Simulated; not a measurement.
**Energy of W along a strain of the cell**

System: W (I4/mmm, 1 atom in the cell).
Method: DFT r2SCAN, scalar-relativistic, plane waves, PAW, no spin polarisation.

The 5 runs differ only in the geometry, by a strain of the cell at fixed fractional positions. Against run 3, the strain is εxx = η and εyy = η. The structure derives from an entry of the Crystallography Open Database.

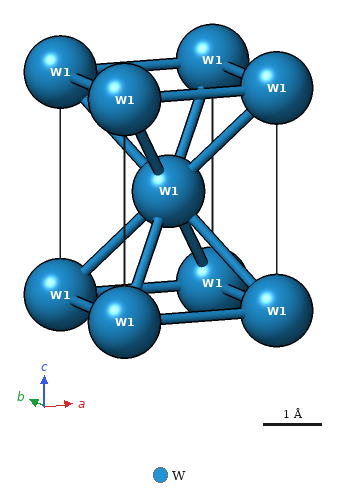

Figure 1. The structure of run 3 (ball-and-stick view of the cell 2 times as large as that of the calculation, set on its symmetry axes, seen slightly off an axis; atoms are numbered from 1 in the order of the input).

## Input of run 3
```yaml
crystal:
  lattice:
    - [0.0, 2.03, 1.9691]
    - [2.03, 0.0, 1.9691]
    - [2.03, 2.03, 0.0]
  atoms:
    - { symbol: W, position: [0.0, 0.0, 0.0] }
basis:
  ecutwfc: 500
kpoints:
  mp_grid: { grid: [20, 20, 20] }
hamiltonian:
  xc: r2scan
scf:
  occupations: { method: gaussian, width: 0.15 }
output:
  forces: true
  stress: true
  eigenvalues: true
```

Command:
```bash
dft run input.yaml --threads 1 --pin off --max-ram 2560MiB --backend cpu --events-out ev --progress --plain --runs-dir out
```

Lattice vectors (Å) and fractional positions of run 3:
```
   0.000000    2.030000    1.969100
   2.030000    0.000000    1.969100
   2.030000    2.030000    0.000000
W   0.000000  0.000000  0.000000
```

Run 2 differs from it as follows:
```diff
-    - [0.0, 2.03, 1.9691]
-    - [2.03, 0.0, 1.9691]
-    - [2.03, 2.03, 0.0]
+    - [0.0, 1.99955, 1.9691]
+    - [1.99955, 0.0, 1.9691]
+    - [1.99955, 1.99955, 0.0]
```

## Results, with one run withheld

| run | strain parameter η (%) | free energy per atom, from the lowest run given (meV) | pressure (GPa) |
| --- | --- | --- | --- |
| 1 | −3.0000 | 71.63 | 19.79 |
| 2 | −1.5000 | ? | ? |
| 3 | 0.0000 | 1.84 | −0.33 |
| 4 | 1.5000 | 0.00 | −8.75 |
| 5 | 3.0000 | 19.49 | −16.19 |

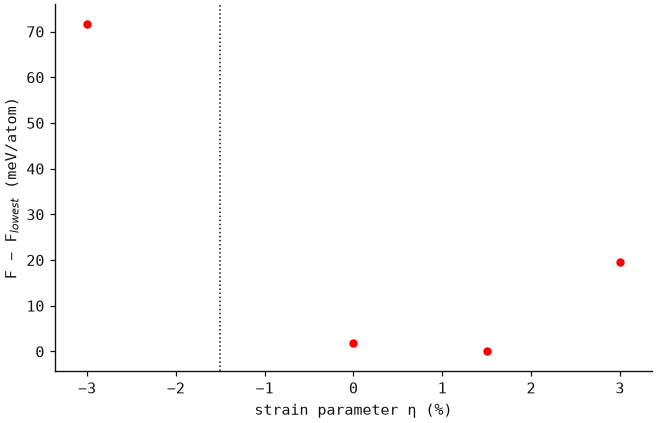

Figure 2. Free energy per atom of the runs given; the dotted line marks run 2.

Fit the runs given and predict run 2.

A quadratic polynomial in the coordinate, fitted to the 4 runs given, misses them by at most 0.15 meV per atom. With x = η − 0.3750, it reads F = −0.61668 − 5.0418 x + 4.8471 x² (meV per atom). At run 2 it gives 25.88 meV per atom, and the run itself gives 25.42. The fit has its minimum at η = 0.8951 %.

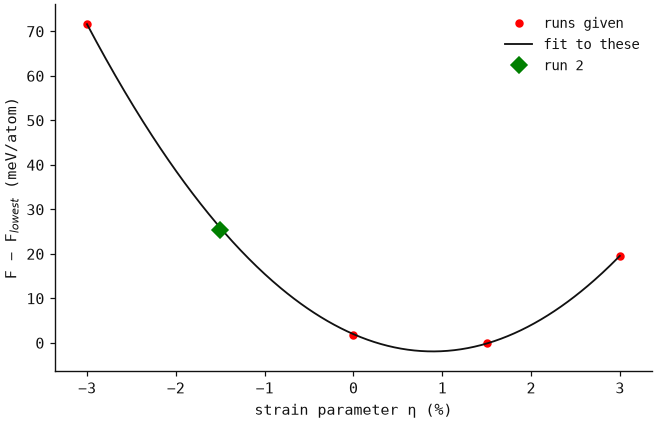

Figure 3. The fit and the withheld run.

## Output, shortened to warnings, some set-up lines, iterations and results (run 2)
```
Basis set: ecut = 500 eV, 411 PW (Γ), exchange–correlation on 96×96×96 points (64 copies of the dense FFT grid, shifted against one another)
Symmetry: 16 space group operations
k-points: 641 of 8000
Initial density: superposition of atomic densities (neutral atoms: chi_scale 0, normalization atom), corrected by the library's trained network
[...]
SCF iter   1: F=—  HF=-10396.721506 eV  |F-HF|=—  |Δ(HF+E_count)|=         —  Δρ=7.06e-3  dr2=4.57e-3  dr2_τ=4.85e-2  ethr=1.77e-3  ⟨swp⟩=5.0  Hψ=40233  notcnv=0
SCF iter   2: F=—  HF=-10396.735973 eV  |F-HF|=—  |Δ(HF+E_count)|=   1.45e-2  Δρ=3.17e-3  dr2=4.24e-4  dr2_τ=1.06e-4  ethr=3.26e-5  ⟨swp⟩=2.3  Hψ=15107  notcnv=0
SCF iter   3: F=—  HF=-10396.736371 eV  |F-HF|=—  |Δ(HF+E_count)|=   3.97e-4  Δρ=1.20e-3  dr2=6.00e-5  dr2_τ=1.41e-5  ethr=3.03e-6  ⟨swp⟩=2.3  Hψ=8782  notcnv=0
SCF iter   4: F=—  HF=-10396.736428 eV  |F-HF|=—  |Δ(HF+E_count)|=   5.71e-5  Δρ=6.35e-5  dr2=3.33e-7  dr2_τ=4.58e-8  ethr=4.28e-7  ⟨swp⟩=2.8  Hψ=11009  notcnv=0
SCF iter   5: F=-10396.736428 eV  HF=-10396.736428 eV  |F-HF|=4.62e-9  |Δ(HF+E_count)|=   2.05e-7  Δρ=9.98e-6  dr2=5.87e-9  dr2_τ=1.26e-9  ethr=2.38e-9  ⟨swp⟩=2.3  Hψ=10864  …
SCF iter   6: F=-10396.736428 eV  HF=-10396.736428 eV  |F-HF|=1.82e-12  |Δ(HF+E_count)|=   5.84e-9  Δρ=9.86e-7  dr2=9.23e-11  dr2_τ=1.20e-11  ethr=4.19e-11  ⟨swp⟩=2.3  …
SCF 1 converged in 6 iterations: F = -10396.736428 eV  dr2 = 9.23e-11
SCF converged after 6 iterations
Free energy (F): -10396.736428 eV
Harris-Foulkes:  -10396.736428 eV  (|F-HF|=1.82e-12)
Internal energy: -10396.722876 eV  (E = F + TS)
E sigma→0 (E₀):  -10396.729652 eV
Entropy (-TS):   -0.013552 eV (-13.552 meV/atom)
Fermi energy:    22.178212 eV
--- Per-component energies (eV) ---
  E_band       = -92.148668
  E_kinetic    = 451.797569
  E_local      = -596.294880  (includes V_loc(G=0)·N_el)
  E_nonlocal   = 1.639297
  E_hartree    = 215.387846
  E_xc         = -249.203420
  E_vxc        = -260.248370  (∫ρ·V_xc dr)
  E_paw        = -8593.306228  (= ΣΔE_a)
  E_vpaw       = -133.320535  (= ΣTr[D̂ρ^β])
  E_aug_tail   = -0.000049  (compensation charges beyond the density's cutoff)
  E_vtau       = 13.502713  (kinetic-family band-sum trace: ∫τ·v_τ [+ j·A + Jᵃ·Aᵃ] dr)
  E_ewald      = -1626.155063
  E_core_change = -0.587949  (= ΣΔE_core)
  E_smearing   = -0.013552  (= −TS)
  E_closure    = 0.000000  (closes the sum)
  Σ components = -10396.736428   (vs F -10396.736428, Δ=0.00e0)
--- Forces (eV/Å), atoms counted from 1 ---
  atom   1  W     -0.00000000     0.00000000    -0.00000000
  max |Σ_I F_I| component: 2.47e-32 eV/Å
--- Stress (GPa, compression-positive) ---
       11.562346       0.000000       0.000000
        0.000000      11.562346       0.000000
        0.000000       0.000000       4.189986
  P = ⅓ Tr σ = 9.1049 GPa (91.049 kbar)
```

Notes: Spin–orbit coupling is left out, which matters for W.

Timing: 5 timed runs behind this (r2SCAN single point) took 6.8 to 18 s of wall time each (median 16 s), on one thread of AMD EPYC (Zen 3). The hosts were shared with other jobs. The program was a development build.
